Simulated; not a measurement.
# Run report: WS2, geometry relaxation (part 2 of 2)

The same run, continued: WS2 (slab, 3 atoms in the cell); DFT PBE+D3(BJ), scalar-relativistic, plane waves, PAW, no spin polarisation; cutoff 420 eV, 12×12×1 k-mesh, Gaussian smearing of 0.05 eV. The structure derives from a Materials Project entry. It belongs to a series of runs on one base structure; here: sheet relaxed with its cell in the plane.

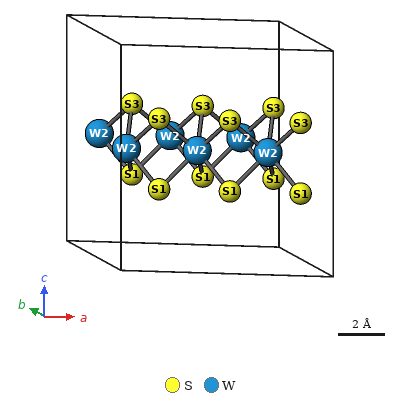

Figure 1. The geometry at step 2 of the log (ball-and-stick view of the 3 × 2 repeat of the cell, with the vacuum cut short, seen slightly off an axis; atoms are numbered from 1 in the order of the input).

## Log, continued
```
SCF iter   1: F=—  HF=-12192.360021 eV  |F-HF|=—  |Δ(HF+E_count)|=         —  Δρ=5.23e-5  dr2=1.60e-5  ethr=7.43e-8  p=-0.000 e·Å  D=-7.62e-6 V/Å  ΔV_dip=0.00 eV  dr2_dipole=6.90e-9  V_vac-E_F(+/−)=4.73/4.73 eV  ⟨swp⟩=3.1  Hψ=2378  notcnv=0
efield: sawtooth ramp at fractional position 0.9800 (handed on by an earlier solve), width 0.0400; the density the first Hamiltonian is built on has a dipole p = -0.000 e·Å; the dipole correction subtracts the counter field D = -7.62e-6 V/Å, which shifts the + side's vacuum level by +0.00 eV against the − side's; the planar-averaged density in the ramp window peaks in size at 1.7e-6 e/Å³
preconditioner: auto → none  [insulator: Δε(μ)=1.920 eV  Ē_g=8.773 eV  σ=0.050 eV  W_gap=1.00  n_scr=12 (ndim 8)  ℏωp=11.9 eV  f_vac=0.664  D(μ)=0.00/eV (n_scr^D=0)  ε∞_Penn≈2.9]
SCF iter   2: F=—  HF=-12192.360067 eV  |F-HF|=—  |Δ(HF+E_count)|=   4.62e-5  Δρ=8.25e-5  dr2=4.54e-5  ethr=6.17e-8  p=0.000 e·Å  D=5.23e-5 V/Å  ΔV_dip=-0.00 eV  dr2_dipole=1.69e-7  V_vac-E_F(+/−)=4.72/4.72 eV  ⟨swp⟩=2.9  Hψ=582  notcnv=0
SCF iter   3: F=—  HF=-12192.360063 eV  |F-HF|=—  |Δ(HF+E_count)|=   3.94e-6  Δρ=2.19e-5  dr2=2.22e-6  ethr=6.17e-8  p=-0.000 e·Å  D=-6.42e-5 V/Å  ΔV_dip=0.00 eV  dr2_dipole=2.00e-7  V_vac-E_F(+/−)=4.73/4.73 eV  ⟨swp⟩=2.0  Hψ=454  notcnv=0
SCF iter   4: F=—  HF=-12192.360025 eV  |F-HF|=—  |Δ(HF+E_count)|=   3.82e-5  Δρ=1.84e-5  dr2=5.18e-6  ethr=8.54e-9  p=0.000 e·Å  D=1.60e-4 V/Å  ΔV_dip=-0.00 eV  dr2_dipole=1.36e-6  V_vac-E_F(+/−)=4.73/4.73 eV  ⟨swp⟩=2.3  Hψ=462  notcnv=0  recentre
SCF iter   5: F=—  HF=-12192.360024 eV  |F-HF|=—  |Δ(HF+E_count)|=   5.74e-7  Δρ=1.01e-5  dr2=3.40e-7  ethr=8.54e-9  p=-0.000 e·Å  D=-3.59e-5 V/Å  ΔV_dip=0.00 eV  dr2_dipole=6.44e-8  V_vac-E_F(+/−)=4.73/4.73 eV  ⟨swp⟩=2.1  Hψ=410  notcnv=0
SCF iter   6: F=—  HF=-12192.360024 eV  |F-HF|=—  |Δ(HF+E_count)|=   2.50e-8  Δρ=1.85e-6  dr2=7.33e-9  ethr=1.31e-9  p=-0.000 e·Å  D=-3.90e-6 V/Å  ΔV_dip=0.00 eV  dr2_dipole=1.14e-9  V_vac-E_F(+/−)=4.73/4.73 eV  ⟨swp⟩=2.1  Hψ=419  notcnv=0
SCF iter   7: F=-12192.360024 eV  HF=-12192.360024 eV  |F-HF|=1.67e-10  |Δ(HF+E_count)|=   1.27e-9  Δρ=4.96e-7  dr2=3.80e-10  ethr=2.66e-11  p=0.000 e·Å  D=1.28e-6 V/Å  ΔV_dip=-0.00 eV  dr2_dipole=1.12e-11  V_vac-E_F(+/−)=4.73/4.73 eV  ⟨swp⟩=6.3  Hψ=1450  notcnv=0
SCF 4 converged in 7 iterations: F = -12192.360024 eV  dr2 = 3.80e-10
relax step   4: F+E_penalty+E_count = -12192.36002446 eV  Δ(F+E_penalty+E_count) = -5.184e-5 eV  max|allowed force component| = 6.943e-4 eV/Å  Δτ_max = 0.0010 Å  P = -0.000 GPa  Ω = 173.982 Å³  energy of the carried Pulay correction = +1.408e-4 eV  fix = [c, alpha, beta]  reactions: c -0.004 GPa  (7 SCF iters, dr2 threshold 6.90e-9 eV, accepted)
Initial wavefunctions: pseudopotential atomic-orbital guess (no wavefunctions were taken with the density)
iter 1 solved again at ethr=1.87e-7 eV; its pass at ethr=3.10e-3 eV (dr2=4.85e-5 eV) is discarded
SCF iter   1: F=—  HF=-12192.359880 eV  |F-HF|=—  |Δ(HF+E_count)|=         —  Δρ=1.38e-5  dr2=4.75e-8  ethr=1.87e-7  p=0.000 e·Å  D=1.28e-6 V/Å  ΔV_dip=-0.00 eV  dr2_dipole=1.60e-11  V_vac-E_F(+/−)=4.73/4.73 eV  ⟨swp⟩=4.4  Hψ=3499  notcnv=0
efield: sawtooth ramp at fractional position 0.9800 (handed on by an earlier solve), width 0.0400; the density the first Hamiltonian is built on has a dipole p = 0.000 e·Å; the dipole correction subtracts the counter field D = 1.28e-6 V/Å, which shifts the + side's vacuum level by -0.00 eV against the − side's; the planar-averaged density in the ramp window peaks in size at 1.7e-6 e/Å³
preconditioner: auto → none  [insulator: Δε(μ)=1.920 eV  Ē_g=8.774 eV  σ=0.050 eV  W_gap=1.00  n_scr=12 (ndim 8)  ℏωp=11.9 eV  f_vac=0.664  D(μ)=0.00/eV (n_scr^D=0)  ε∞_Penn≈2.9]
SCF iter   2: F=—  HF=-12192.359889 eV  |F-HF|=—  |Δ(HF+E_count)|=   8.89e-6  Δρ=6.75e-6  dr2=1.46e-8  ethr=1.83e-10  p=-0.000 e·Å  D=-1.61e-6 V/Å  ΔV_dip=0.00 eV  dr2_dipole=3.93e-10  V_vac-E_F(+/−)=4.73/4.73 eV  ⟨swp⟩=3.7  Hψ=798  notcnv=0
SCF iter   3: F=—  HF=-12192.359889 eV  |F-HF|=—  |Δ(HF+E_count)|=   2.64e-8  Δρ=3.57e-6  dr2=1.55e-7  ethr=5.61e-11  p=0.000 e·Å  D=2.46e-5 V/Å  ΔV_dip=-0.00 eV  dr2_dipole=3.03e-8  V_vac-E_F(+/−)=4.73/4.73 eV  ⟨swp⟩=3.6  Hψ=740  notcnv=0  recentre
SCF iter   4: F=—  HF=-12192.359889 eV  |F-HF|=—  |Δ(HF+E_count)|=   1.82e-8  Δρ=1.21e-6  dr2=1.38e-8  ethr=5.61e-11  p=-0.000 e·Å  D=-7.10e-6 V/Å  ΔV_dip=0.00 eV  dr2_dipole=3.42e-9  V_vac-E_F(+/−)=4.73/4.73 eV  ⟨swp⟩=2.9  Hψ=523  notcnv=0
SCF iter   5: F=—  HF=-12192.359889 eV  |F-HF|=—  |Δ(HF+E_count)|=   1.50e-9  Δρ=6.89e-7  dr2=6.85e-10  ethr=5.32e-11  p=0.000 e·Å  D=2.11e-6 V/Å  ΔV_dip=-0.00 eV  dr2_dipole=6.83e-11  V_vac-E_F(+/−)=4.73/4.73 eV  ⟨swp⟩=2.0  Hψ=371  notcnv=0
SCF iter   6: F=—  HF=-12192.359889 eV  |F-HF|=—  |Δ(HF+E_count)|=  1.46e-11  Δρ=4.05e-7  dr2=7.68e-11  ethr=2.64e-12  p=0.000 e·Å  D=9.89e-7 V/Å  ΔV_dip=-0.00 eV  dr2_dipole=5.19e-14  V_vac-E_F(+/−)=4.73/4.73 eV  ⟨swp⟩=2.1  Hψ=432  notcnv=0
SCF iter   7: F=-12192.359889 eV  HF=-12192.359889 eV  |F-HF|=7.28e-12  |Δ(HF+E_count)|=  5.09e-11  Δρ=6.51e-8  dr2=7.56e-12  ethr=1.00e-12  p=0.000 e·Å  D=1.00e-6 V/Å  ΔV_dip=-0.00 eV  dr2_dipole=1.09e-13  V_vac-E_F(+/−)=4.73/4.73 eV  ⟨swp⟩=9.3  Hψ=2112  notcnv=0
SCF 5 converged in 7 iterations: F = -12192.359889 eV  dr2 = 7.56e-12
relax step   5: F+E_penalty+E_count = -12192.35988888 eV  Δ(F+E_penalty+E_count) = +1.356e-4 eV  max|allowed force component| = 7.550e-4 eV/Å  Δτ_max = 0.0000 Å  P = -0.000 GPa  Ω = 173.982 Å³  fix = [c, alpha, beta]  reactions: c -0.004 GPa  stress off target by 1.41e-3 GPa on what of the cell is left free  SCF on the basis re-selected at this cell (its energy is not comparable with the rows above)  (7 SCF iters)
```

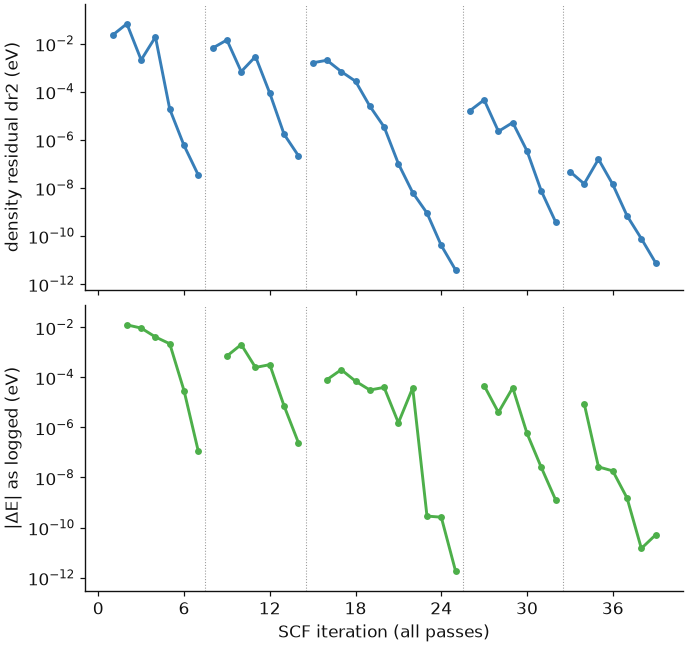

Figure 2. Convergence of the self-consistent field: density residual dr2 and size of the energy change against the SCF iteration. The dotted lines part the SCF passes of the relaxation: geometry steps, rejected trials and re-solves on a re-selected basis. The 5 passes take 7 to 11 iterations each, 39 in all.

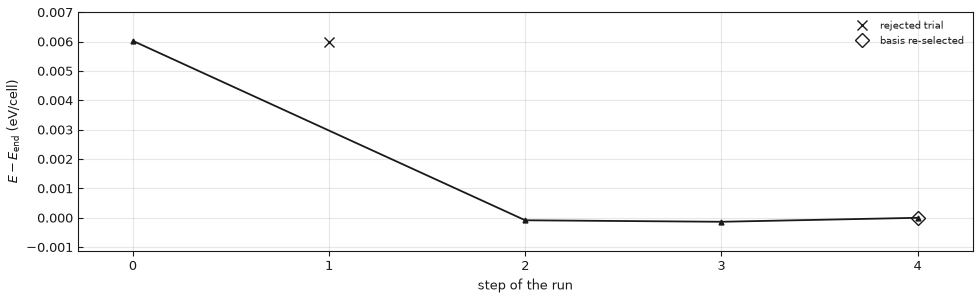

Figure 3. Progress of the relaxation, step by step (the first geometry is step 0 here and step 1 in the log).

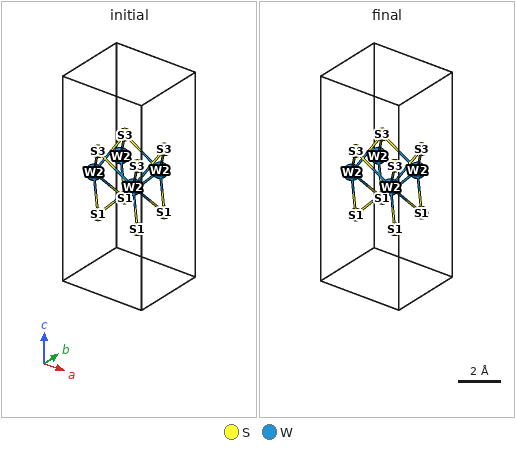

Figure 4. Before (left) and after (right) the relaxation, at one scale (ball-and-stick view of the 2 × 2 repeat of the cell, with the vacuum cut short, seen slightly off an axis). S3 moves most relative to the cell: 0.014 Å. By element the largest moves are S 0.014 Å, W 0.002 Å. In the plane the drawn cell goes a 6.366 → 6.319 Å (−0.7 %), b 6.366 → 6.319 Å (−0.7 %). Distances before and after: S1–W2 2.415 → 2.411 Å. The energy falls by 6.2 meV per cell of the calculation in 3 geometry steps. The largest force component goes from 0.14 to 0.00076 eV/Å. The line search rejected the trial step at point 1 (counted from 0) and went back. A last SCF at the same geometry on a re-selected plane-wave basis shifts the energy by +0.1 meV per cell of the calculation. (Atoms are counted from 1 in the order of the input.)

```
basis re-selected at this cell: Δ(F+E_penalty+E_count) = +1.356e-4 eV, ΔP = -0.000 GPa vs the last step (what re-selecting the basis moved, of the pressure what is left beyond the Pulay correction that the steps carried, after the strain that the cell walked since its last selection, with what the two solves' SCF thresholds leave and, on support functions, any second-order correction that the steps lacked; it is no measure of the basis error at this ecutwfc). This SCF's stress stands 1.41e-3 GPa from its target on what of the cell is left free (relax.cell.stress_tol is 5.00e-2 GPa) and its largest allowed force component is 7.55e-4 eV/Å (relax.f_tol is 2.00e-2 eV/Å): within both
SCF converged after 7 iterations
Free energy (F): -12192.359889 eV
Harris-Foulkes:  -12192.359889 eV  (|F-HF|=7.28e-12)
Internal energy: -12192.359889 eV  (E = F + TS)
E sigma→0 (E₀):  -12192.359889 eV
Fermi energy:    0.407366 eV
Dipole field:    D = 0.000001 V/Å  (p = 0.000001 e·Å, saw-weighted, corrected)
Work function:   Φ+ = 4.7262 eV   Φ− = 4.7262 eV
Levels:          The Fermi level and band energies are counted from a zero that moves with the ramp; work functions are not
--- Per-component energies (eV) ---
  E_band       = -488.611748
  E_kinetic    = 666.307367
  E_local      = -16080.205050  (includes V_loc(G=0)·N_el)
  E_nonlocal   = 57.290901
  E_hartree    = 7709.024880
  E_xc         = -462.123204
  E_vxc        = -414.962419  (∫ρ·V_xc dr)
  E_paw        = -9763.128238  (= ΣΔE_a)
  E_vpaw       = -135.092026  (= ΣTr[D̂ρ^β])
  E_aug_tail   = -0.000063  (compensation charges beyond the density's cutoff)
  E_efield     = 0.000000  (sawtooth field / dipole correction)
  E_vefield    = -0.000000  (∫n·V_field dr)
  E_ewald      = 5681.404599
  E_disp       = -0.931082  (pairwise vdW)
  E_smearing   = -0.000000  (= −TS)
  E_closure    = 0.000000  (closes the sum)
  Σ components = -12192.359889   (vs F -12192.359889, Δ=0.00e0)
--- Forces (eV/Å), atoms counted from 1 ---
  atom   1  S      0.00000000     0.00000000    -0.00075505
  atom   2  W      0.00000000     0.00000000     0.00059606
  atom   3  S      0.00000000    -0.00000000     0.00015895
  max |Σ_I F_I| component: 4.53e-8 eV/Å
--- Stress (GPa, compression-positive) ---
        0.001412       0.000000       0.000000
        0.000000       0.001412      -0.000000
        0.000000      -0.000000      -0.004107
  P = ⅓ Tr σ = -0.0004 GPa (-0.004 kbar)
--- Band table (eV; the first three rows and the last of 19) ---
  k-point 0: bands = ["-74.4826", "-38.7774", "-38.5995", "-38.5995", "-15.3831", "-13.7497", "-6.9737", "-3.3673", "-3.3673", "-2.7465", "-2.1195", "-2.1195", "-0.6856", "2.3870", "2.3870", "2.5189", "2.5189"]
  k-point 1: bands = ["-74.4813", "-38.7729", "-38.6242", "-38.6053", "-15.2657", "-13.7058", "-6.8327", "-3.6715", "-3.2519", "-3.1166", "-2.3044", "-1.9581", "-0.7347", "2.2217", "2.2844", "2.4147", "2.6033"]
  k-point 2: bands = ["-74.4779", "-38.7608", "-38.6911", "-38.6208", "-14.9310", "-13.5810", "-6.4533", "-4.3746", "-3.7582", "-2.9343", "-2.7344", "-1.9754", "-0.9767", "1.7897", "2.1915", "2.2958", "3.0965"]
  k-point 18: bands = ["-74.4616", "-38.8672", "-38.8323", "-38.7022", "-12.8640", "-12.7930", "-6.3774", "-5.9533", "-5.0805", "-4.4483", "-3.8408", "-2.9821", "-0.5528", "1.3676", "2.7398", "3.5182", "5.0865"]
--- Relaxed structure (4 steps of the walk, 3 accepted, 1 SCFs on fresh bases) ---
  F+E_penalty+E_count = -12192.35988888 eV   max|allowed force component| = 7.550e-4 eV/Å   (the final SCF, on the basis selected at the relaxed cell)
  cell:  # Å, volume = 173.9818 Å³
    - [3.1593256606020272, 2.8651701242340808e-9, -1.7214015604731027e-82]
    - [-1.5796628327823237, 2.736056279476824, 1.3772274361549126e-82]
    - [-1.0884621139391798e-81, 3.771318665204013e-82, 20.1272520219]
  atoms:
    - { symbol: S, position: [0.6666666666666666, 0.33333333333333337, 0.4217556986972694] }
    - { symbol: W, position: [0.3333333333333334, 0.6666666666666669, 0.500059932290865] }
    - { symbol: S, position: [0.6666666666666666, 0.33333333333333337, 0.5783659748118657] }
```

## Trajectory as extended XYZ (Å, eV, eV/Å), 5 frames, from step=1 to step=5
```
3
Lattice="3.1831 0.0000 0.0000 -1.5916 2.7567 0.0000 0.0000 0.0000 20.1273" Properties=species:S:1:pos:R:3:forces:R:3 step=1 energy=-12192.35386 pressure_GPa=-0.31
S     1.5916    0.9189    8.5000    0.0000   0.0000  -0.0209
W     0.0000    1.8378   10.0673    0.0000   0.0000  -0.1187
S     1.5916    0.9189   11.6273    0.0000   0.0000   0.1397
3
Lattice="3.1385 0.0000 0.0000 -1.5692 2.7180 0.0000 0.0000 0.0000 20.1273" Properties=species:S:1:pos:R:3:forces:R:3 step=2 energy=-12192.35389 pressure_GPa=0.08 accepted=F
S     1.5692    0.9060    8.4719    0.0000   0.0000   0.1725
W     0.0000    1.8120   10.0641    0.0000   0.0000   0.0380
S     1.5692    0.9060   11.6585    0.0000   0.0000  -0.2106
3
Lattice="3.1614 0.0000 0.0000 -1.5807 2.7378 0.0000 0.0000 0.0000 20.1273" Properties=species:S:1:pos:R:3:forces:R:3 step=3 energy=-12192.35997 pressure_GPa=-0.03
S     1.5807    0.9126    8.4896    0.0000   0.0000  -0.0015
W     0.0000    1.8252   10.0649    0.0000   0.0000  -0.0049
S     1.5807    0.9126   11.6400    0.0000   0.0000   0.0065
3
Lattice="3.1593 0.0000 0.0000 -1.5797 2.7361 0.0000 0.0000 0.0000 20.1273" Properties=species:S:1:pos:R:3:forces:R:3 step=4 energy=-12192.36002 pressure_GPa=-0.00
S     1.5797    0.9120    8.4888    0.0000   0.0000  -0.0007
W     0.0000    1.8240   10.0648    0.0000   0.0000   0.0006
S     1.5797    0.9120   11.6409    0.0000   0.0000   0.0001
3
Lattice="3.1593 0.0000 0.0000 -1.5797 2.7361 0.0000 0.0000 0.0000 20.1273" Properties=species:S:1:pos:R:3:forces:R:3 step=5 energy=-12192.35989 pressure_GPa=-0.00
S     1.5797    0.9120    8.4888    0.0000   0.0000  -0.0008
W     0.0000    1.8240   10.0648    0.0000   0.0000   0.0006
S     1.5797    0.9120   11.6409    0.0000   0.0000   0.0002
```

The run was set up as follows.

## Input file
```yaml
crystal:
  lattice:
    - [3.18312255, 0.0, 0.0]
    - [-1.59156128, 2.756665, 0.0]
    - [0.0, 0.0, 20.1272520219]
  atoms:
    - { symbol: S, position: [0.66666667, 0.33333334, 0.4223129909] }
    - { symbol: W, position: [0.33333333, 0.66666666, 0.5001816058] }
    - { symbol: S, position: [0.66666667, 0.33333334, 0.5776870091] }
basis:
  ecutwfc: 420.0
  fft_grid_basis: typed
kpoints:
  mp_grid: { grid: [12, 12, 1] }
hamiltonian:
  xc: pbe
  dispersion: d3bj
  pseudopotentials: { kind: paw }
scf:
  occupations: { method: gaussian, width: 0.05 }
output:
  forces: true
  eigenvalues: true
  stress: true
efield:
  axis: 3
  dipole_correction: true
  ramp_width: 0.04
relax:
  adjacent_minimum: "off"
  f_tol: 0.02
  max_steps: 60
  cell: { fix: [c, alpha, beta], stress_tol: 0.05 }
```

Command:
```bash
dft run input.yaml --threads 4 --pin off --max-ram 8847MiB --backend cpu --events-out ev --progress --plain --runs-dir out
```

## Results in brief

- outcome: converged
- electrons treated: 26
- free energy: −12192.3599 eV
- vacuum level above the Fermi level, top face: 4.73 eV
- vacuum level above the Fermi level, bottom face: 4.73 eV
- Fermi energy: 0.407 eV
- gap on the k-point mesh: 1.92 eV
- final volume: 173.98 Å³
- vacuum level above the Fermi level (upper face): 4.73 eV
- largest force (length of the vector) at the end: 0.001 eV/Å
- hardware: 4 threads of Arm Neoverse V2, 24 GiB of memory available, shared host
- wall time: 8.9 s (CPU time 33 s)
- peak memory: 0.45 GiB

Spin–orbit coupling is left out, which matters for W.
